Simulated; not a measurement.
The cell of In5CuTe8 in space group C2. Source of the atomic positions: coordinates from a relaxation with DFT, PBE, plane waves, PAW.

```cif
data_structure
_symmetry_space_group_name_H-M 'C2'
_symmetry_Int_Tables_number 5
_cell_length_a 8.9073
_cell_length_b 12.6503
_cell_length_c 8.9036
_cell_angle_alpha 90.000
_cell_angle_beta 90.091
_cell_angle_gamma 90.000
_cell_volume 1003.27
loop_
_atom_site_label
_atom_site_type_symbol
_atom_site_symmetry_multiplicity
_atom_site_Wyckoff_symbol
_atom_site_fract_x
_atom_site_fract_y
_atom_site_fract_z
_atom_site_occupancy
In1 In 2 a 0.50000 0.99008 0.00000 1
In2 In 2 b 0.50000 0.50923 0.50000 1
In3 In 2 b 0.50000 0.99959 0.50000 1
In4 In 4 c 0.26131 0.74986 0.24190 1
Cu1 Cu 2 a 0.50000 0.50080 0.00000 1
Te1 Te 4 c 0.76959 0.87372 0.02090 1
Te2 Te 4 c 0.24812 0.86196 0.52587 1
Te3 Te 4 c 0.47506 0.62675 0.76852 1
Te4 Te 4 c 0.47667 0.13786 0.24771 1
```

Take as void every point where the procrystal density (the sum of the densities of spherically averaged neutral Hartree-Fock atoms) is below 0.005 e/bohr³. From Rb on the atoms have core potentials, so only their outer electrons count. What do the voids look like?

Answer. The voids take about 12 % of the cell (120 Å³ of 1003.3 Å³) and are bounded by about 420 Å² of surface per cell. Where they connect, they form a three-dimensional network.

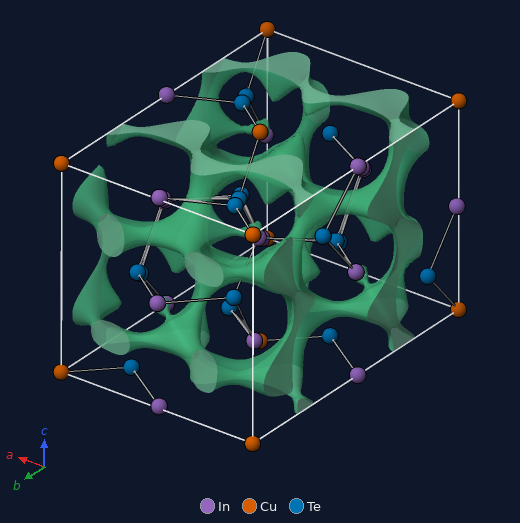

The voids drawn in 1×1×1 cells, view from a free direction. Pale faces close the region where the drawn box cuts it.

The PBE relaxation behind this (14 atoms in its input) took 32 s on one NVIDIA H100 GPU, with 2 threads of AMD EPYC 7R13 (Zen 3). The host was shared, and the program was a development build.
